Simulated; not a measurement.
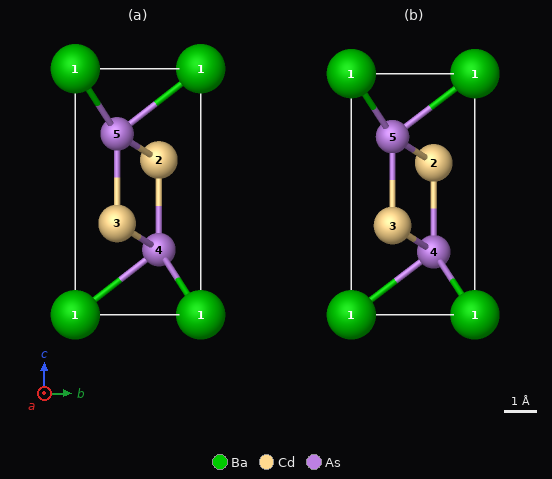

The structure of crystalline BaCd₂As₂ (set up in P-3m1) before (left) and after (right) a relaxation, at one scale.

A ball-and-stick model of the cell of the calculation, seen along the a axis.

The run lets cell and atoms move.

The calculation used Kohn-Sham DFT of a periodic cell, PBEsol, built-in PAW.

Input
```yaml
crystal:
  lattice:
    - [4.5604509202, 0.0, 0.0]
    - [-2.2802254601, 3.9494663496, 0.0]
    - [0.0, 0.0, 7.75628771]
  atoms:
    - { symbol: Ba, position: [0.0, 0.0, 0.0] }
    - { symbol: Cd, position: [0.3333333333, 0.6666666667, 0.62899644] }
    - { symbol: Cd, position: [0.6666666667, 0.3333333333, 0.37100356] }
    - { symbol: As, position: [0.3333333333, 0.6666666667, 0.26483776] }
    - { symbol: As, position: [0.6666666667, 0.3333333333, 0.73516224] }
hamiltonian:
  xc: pbesol
  pseudopotentials: { kind: paw }
kpoints:
  mp_grid: { grid: [7, 7, 4] }
scf:
  occupations: { method: fermi_dirac, width: 0.05 }
output:
  forces: true
  stress: true
  eigenvalues: true
relax:
  f_tol: 0.01
  max_steps: 40
  cell: { stress_tol: 0.05 }
```

Command:
```bash
dft run input.yaml --threads 2 --pin off --max-ram 5632MiB --backend cpu --events-out ev --progress --plain --runs-dir out
```

Question: Describe what moved and what it gained.

Answer: Over 3 accepted moves (4 points after the start) the energy falls by 48.2 meV per cell of the calculation. Largest force component: 0.026 eV/Å at the start, 0.0021 eV/Å at the end. Pressure: −2.19 GPa at the start and −0.01 GPa at the end. The SCF was repeated once at an unchanged geometry on a basis and grid sized afresh for the cell, which shifted the energy by 0.9 meV per cell of the calculation at most. The largest moves relative to the cell, 0.026 Å, are those of As4 and As5. As5 goes along +c. Largest moves by element: As 0.026 Å, Cd 0.006 Å. Ba stays in place. The volume changes by −4.7 %, with a = b 4.560 → 4.497 Å (−1.4 %), c 7.756 → 7.600 Å (−2.0 %). Among the contacts that change: Ba1–As4 3.339 → 3.269 Å, Cd2–As5 2.759 → 2.725 Å, Cd2–As4 2.825 → 2.800 Å. The space group stays P-3m1 (No. 164). Cost: 16 s on 2 threads of Intel(R) Xeon(R) 6975P-C (Granite Rapids), on a shared host, peak memory 0.6 GiB.
